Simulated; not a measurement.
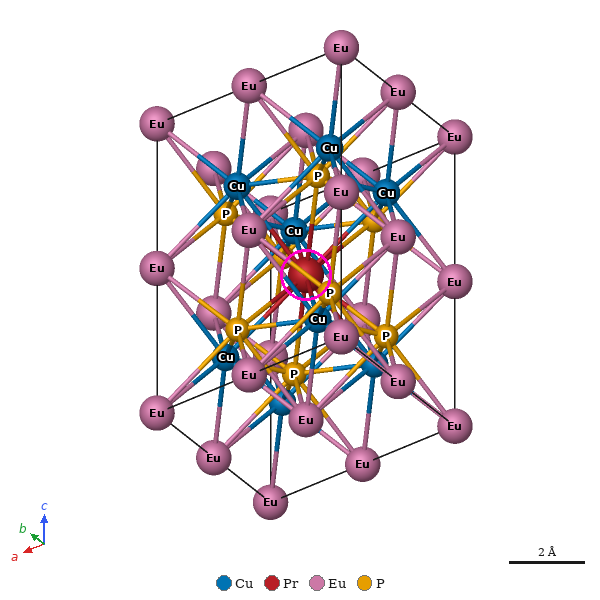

Crystal structure, ball-and-stick style, seen from a general direction. The box is the supercell; atoms on or close to its faces, edges and corners are drawn wherever they repeat. The host is EuCuP, in a cell of 24 sites, and the cell is neutral. A ring marks the defect's site.

### Where does the cell differ from the host, and how?

Praseodymium on an europium site (a substitutional impurity). It is bonded to six Cu and six P (about 3.1 Å to Cu, 3.1 Å to P).

The atoms were relaxed in the host's cell with the program, DFT PBE, scalar-relativistic, plane waves, PAW.

Run time: the PBE relaxation behind this (24 atoms in its input) took 12 min of wall time on 8 threads of Arm Neoverse V1, with a peak memory of 8.3 GiB. The machine was shared, so the time is rough. The program was a development build.
